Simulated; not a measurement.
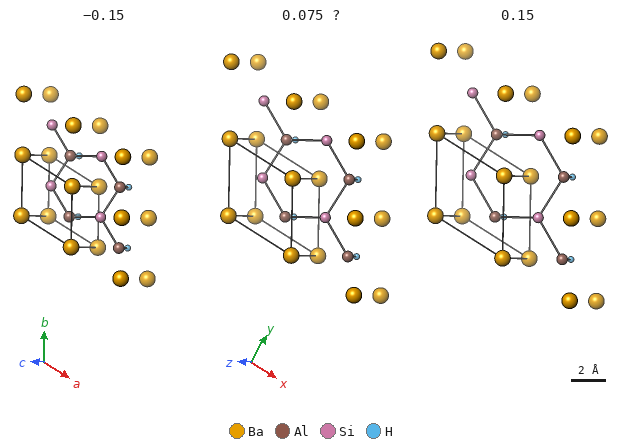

A scan of crystalline BaAlSiH (P3m1): the cell is strained equally along x and y, with the atoms kept at their fractional coordinates. x, y and z are the Cartesian axes of the input. Style: ball-and-stick. Shown: the cell of the calculation, repeated 2 × 2 × 1 with one cell outlined, along the c axis, with a slight tilt.

All numbers below come from DFT LDA, scalar-relativistic, plane waves, PAW. (plane-wave cutoff 420 eV; k-point mesh 9 × 9 × 6; occupations gaussian; smearing width 0.05 eV; no spin polarisation). Energies (free energies at the smearing named) are counted from the cell as listed in its source, which wasn't relaxed.

| strain | energy change (meV/atom) |
| --- | --- |
| −0.1500 | 513 |
| −0.1125 | 224 |
| −0.0750 | 61 |
| 0.0000 | 0 |
| 0.0375 | 59 |
| 0.0750 | ? |
| 0.1125 | 279 |
| 0.1500 | 417 |

One row is withheld. What is its energy?

Answer. A straight line between the two neighbours gives 169 meV/atom. A cubic through the four nearest rows (0.0000, 0.0375, 0.1125, 0.1500) gives, with Lagrange weights, (−0.1667)(0) + (0.6667)(59) + (0.6667)(279) + (−0.1667)(417) = 156 meV/atom. The calculation gives 156 meV/atom, so the cubic is right to the digits shown and the straight line 13 meV/atom too high, as the curve bends upwards here.

The whole profile:

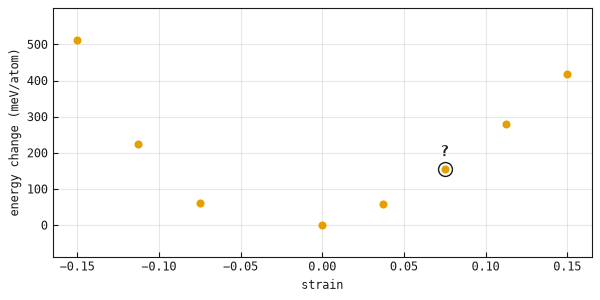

Time and hardware: 8 of the runs behind this (LDA single point; inputs of 4 atoms) needed 5.6 to 11 s of wall time each (median 7.9 s), on 1 to 2 threads of Arm Neoverse N1 (where recorded). Launch command of the longest: `dft run input.yaml --threads 2 --pin off --max-ram 2560MiB --backend cpu --events-out ev --progress --plain --runs-dir out`. Some hosts were shared with other jobs. The program was a development build.
